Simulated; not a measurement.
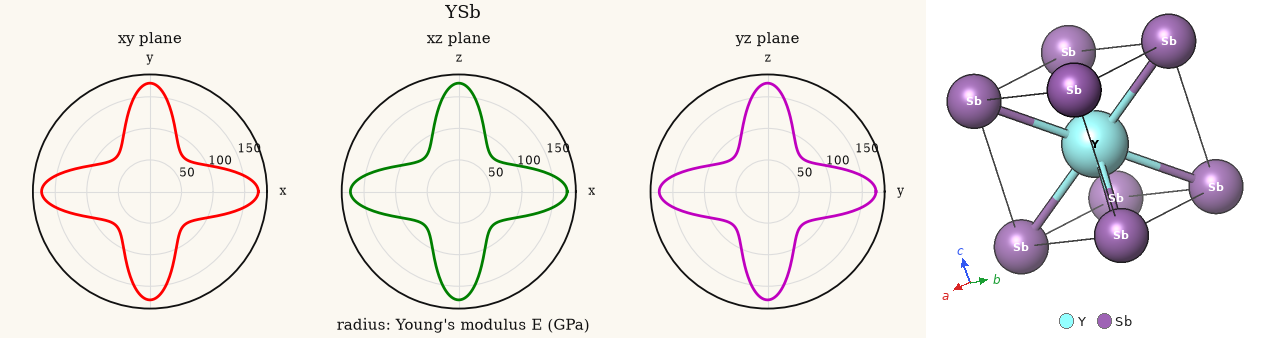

The figure shows the Young's modulus as a function of direction in the xy, xz and yz planes for YSb, space group Fm-3m (No. 225). The cell is drawn beside the plot.

Cell as given: a = 4.285 Å, b = 4.285 Å, c = 4.285 Å, α = 60.00°, β = 60.00°, γ = 60.00°; 2 atoms.

Calculation: elastic stress-strain coefficients at zero temperature from small strains of the given cell, Voigt order xx yy zz yz xz xy, Cartesian axes of the cell vectors; plane waves with PAW datasets, Γ-centred k mesh. Level: LDA, no spin polarisation.

```json
{"setting": "wave cutoff", "value": "420 eV"}
{"setting": "k mesh", "value": "12×12×12"}
{"setting": "occupations", "value": "Fermi–Dirac"}
{"setting": "smearing width", "value": "0.15 eV"}
{"setting": "ions", "value": "relaxed"}
{"setting": "strain amplitude", "value": "0.005"}
```

This calculation gives: bulk modulus 69.9 GPa, shear modulus 39.4 GPa, least Young's modulus over all directions 64.1 GPa and largest 171.6 GPa.

Now the level changes from LDA to PBEsol, and the cell is that level's own (28.60 against 27.81 Å³/atom). Predict the effect.

The bulk modulus falls from 69.9 to 65.5 GPa (−6.3 %), the shear modulus falls from 39.4 to 37.0 GPa (−6.1 %), the least Young's modulus over all directions falls from 64.1 to 61.0 GPa (−4.8 %) and the largest falls from 171.6 to 159.0 GPa (−7.3 %).

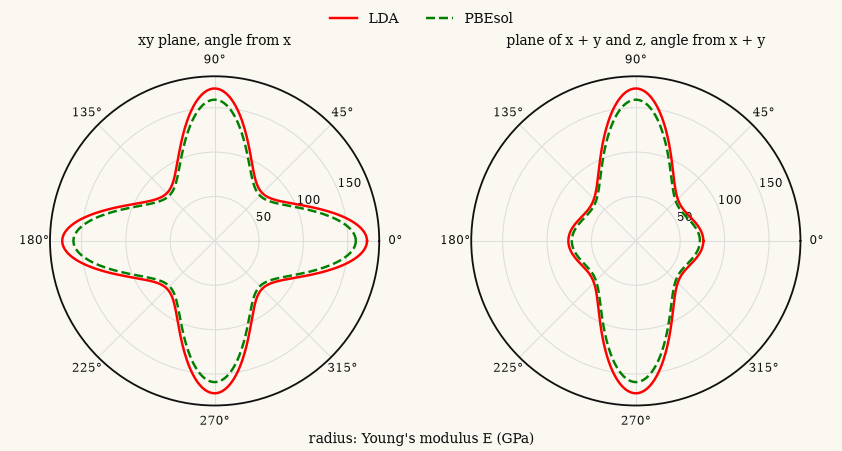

The two results together.

For both, limits of the calculation: metal sensitive to the k mesh.

Wall time of the runs with 2 atoms in the input: LDA elastic-constant run, 68 s on one thread of Arm Neoverse V2; PBEsol elastic-constant run, 84 s on one thread of Arm Neoverse V1. Launch command: `dft run input.yaml --threads 1 --pin off --max-ram 3072MiB --backend cpu --events-out ev --progress --plain --runs-dir out`. This isn't a like-for-like benchmark. The hosts were shared, and the program was a development build.
